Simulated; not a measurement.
A series of calculations on SrC₂

## 1. Relaxation

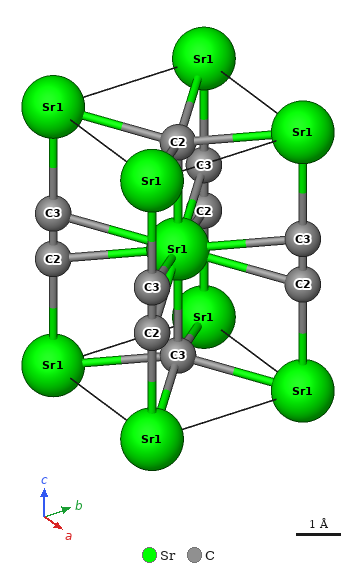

Starting structure of a crystal of SrC2 (set up in I4/mmm). Style: ball-and-stick. Shown: the conventional cell (2 times the calculation's cell), from a free direction. Lengths and directions refer to the drawn axes.

Case: the database's cell, atoms relaxed.

Method: DFT r2SCAN, scalar-relativistic, plane waves, PAW.

Input
```yaml
crystal:
  lattice:
    - [-2.05715, 2.05715, 3.383]
    - [2.05715, -2.05715, 3.383]
    - [2.05715, 2.05715, -3.383]
  atoms:
    - { symbol: Sr, position: [0.0, 0.0, 0.0] }
    - { symbol: C, position: [0.412, 0.412, 0.0] }
    - { symbol: C, position: [0.588, 0.588, 0.0] }
basis:
  ecutwfc: 500
kpoints:
  mp_grid: { grid: [10, 10, 10] }
hamiltonian:
  xc: r2scan
scf:
  occupations: { method: gaussian, width: 0.02 }
output:
  forces: true
  stress: true
  eigenvalues: true
relax:
  adjacent_minimum: "off"
  f_tol: 0.01
  max_steps: 40
```

Run as
```bash
dft run input.yaml --threads 1 --pin off --max-ram 2560MiB --backend cpu --events-out ev --progress --plain --runs-dir out
```

Q: Where does the relaxation end?

A: The largest moves, 0.031 Å, are those of C2 and C3. C2 goes along −c. Sr stays in place. The cell doesn't change. Among the contacts that change: C2–C3 1.191 → 1.252 Å, Sr1–C2 2.788 → 2.757 Å, Sr1–C2 (another image) 2.970 → 2.976 Å. The space group stays I4/mmm (No. 139). Over 4 geometry steps the energy falls by 0.172 eV per cell of the calculation. The largest force component goes from 5.9 to 0.00069 eV/Å. The run took 48 s on 1 thread of Intel(R) Xeon(R) Platinum 8488C (Sapphire Rapids), with other jobs on the host, peak memory 0.64 GiB.

## 2. Relaxation

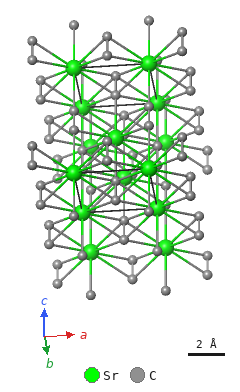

Crystalline SrC2 (set up in I4/mmm), before the relaxation. The picture is a ball-and-stick view of the conventional cell (2 times the calculation's cell), repeated 1 × 2 × 1 with one cell outlined, seen from a free direction. Lengths and directions refer to the drawn axes.

Case: volume × 1.10, shape and atoms relaxed.

Level of theory: DFT r2SCAN, scalar-relativistic, plane waves, PAW.

Input file:
```yaml
crystal:
  lattice:
    - [-2.1250584293, 2.1250584293, 3.4848663919]
    - [2.1250584293, -2.1250584293, 3.4848663919]
    - [2.1250584293, 2.1250584293, -3.4848663919]
  atoms:
    - { symbol: Sr, position: [0.0, 0.0, 0.0] }
    - { symbol: C, position: [0.4088313938, 0.4088313938, 0.0] }
    - { symbol: C, position: [0.5911686062, 0.5911686062, 0.0] }
basis:
  ecutwfc: 500
kpoints:
  mp_grid: { grid: [10, 10, 10] }
hamiltonian:
  xc: r2scan
scf:
  occupations: { method: gaussian, width: 0.02 }
output:
  forces: true
  stress: true
  eigenvalues: true
relax:
  adjacent_minimum: "off"
  f_tol: 0.01
  max_steps: 30
  cell: { stress_tol: 0.1, fix: [volume] }
```

Run as
```bash
dft run input.yaml --threads 1 --pin off --max-ram 2560MiB --backend cpu --events-out ev --progress --plain --runs-dir out
```

Where does the relaxation end?

Answer. Over 3 accepted moves (4 points after the start) the energy falls by 2.7 meV per atom. Largest force component: 1 eV/Å at the start, under 0.0001 eV/Å at the end. Pressure: −5.03 GPa at the start and −3.91 GPa at the end. At 1 point the geometry stayed and the basis and grid were re-selected for the new cell (energy shift of less than 0.05 meV per atom at most each time). The atoms keep their places relative to the cell (all moves are under 0.005 Å). The drawn cell changes at constant volume: a = b 4.250 → 4.263 Å (+0.3 %), c 6.970 → 6.929 Å (−0.6 %). Among the contacts that change: C2–C3 1.271 → 1.257 Å, Sr1–C2 2.849 → 2.836 Å, Sr1–C2 (another image) 3.072 → 3.079 Å. The space group stays I4/mmm (No. 139).

Step by step:

```csv
step,"E − E(0), meV/atom","largest force component, eV/Å","pressure, GPa",note
0,0.00,1.0376,-5.03,
1,-2.65,0.1808,-4.05,
2,-2.73,0.0280,-3.90,
3,-2.74,0.0001,-3.91,
4,-2.73,0.0001,-3.91,"same geometry, new basis"
```

## 3. A change

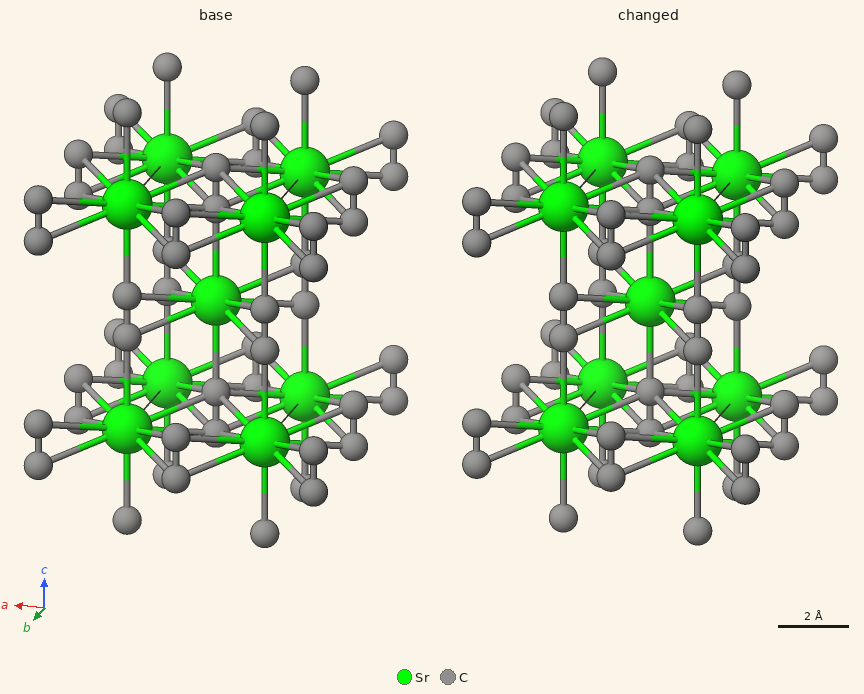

Left: crystalline SrC2 (set up in I4/mmm). Right: the same structure after one change, at the same scale. The picture is a ball-and-stick view of the conventional cell (2 times the calculation's cell), seen from a free direction. Lengths and directions refer to the drawn axes.

Theory: DFT r2SCAN, scalar-relativistic, plane waves, PAW. (plane-wave cutoff 500 eV; k-point mesh 10 × 10 × 10; occupations gaussian; smearing width 0.02 eV; no spin polarisation)

**What distinguishes the right structure from the left one?**

The volume is changed by −6.0 %. The cell's shape and the atoms are relaxed at that volume.

**And its effect?**

Cell: a = b 4.101 → 4.003 Å (−2.4 %), c 6.806 → 6.715 Å (−1.3 %). Volume −6.0 %. The largest moves relative to the cell, 0.007 Å, are those of C atoms. Sr stays in place. Near-neighbour distances before and after: C–Sr 2.967 → 2.899 Å, C–Sr 2.776 → 2.732 Å. The space group stays I4/mmm (No. 139). It costs 12.2 meV per atom. The pressure goes from 0.0 to 3.6 GPa.
